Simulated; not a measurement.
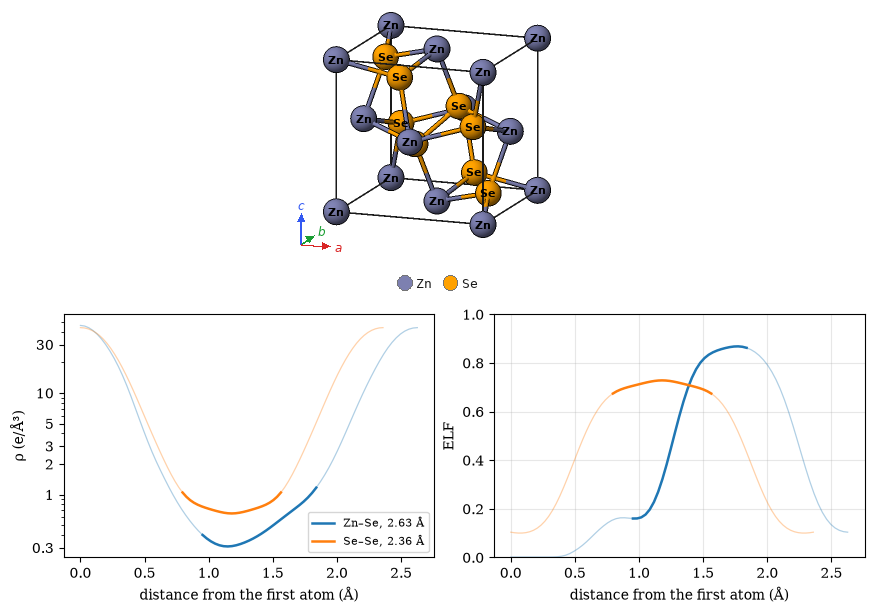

*ZnSe₂. Valence charge density (pseudo) and ELF along straight lines between neighbouring atoms. Thin, pale parts lie inside the atomic spheres. The structure is drawn too.*

Space group Pa-3; a cell that goes back to a database of computed crystals (as listed there, or changed since), not necessarily the ambient phase.

All numbers below come from DFT r2SCAN, scalar-relativistic, plane waves, PAW.

The density is the valence pseudo-density of a PAW calculation; it isn't the true density close to the nuclei.

Question: Compare the contacts.

Answer: Zn–Se (2.63 Å): ρ at the midpoint is about 0.35 e/Å³, with its minimum of 0.31 e/Å³ about 1.1 Å from Zn; the ELF is about 0.60 at the midpoint.
Se–Se (2.36 Å): the density is about 0.65 e/Å³ at the midpoint; the ELF peaks at about 0.75 between the atoms.

The run behind this (12 atoms in its input) took 80 s (wall time) on 2 threads of Intel Xeon Platinum 8488C (Sapphire Rapids), with a peak memory of 1.2 GiB. The host was shared with other jobs. The program was a development build.
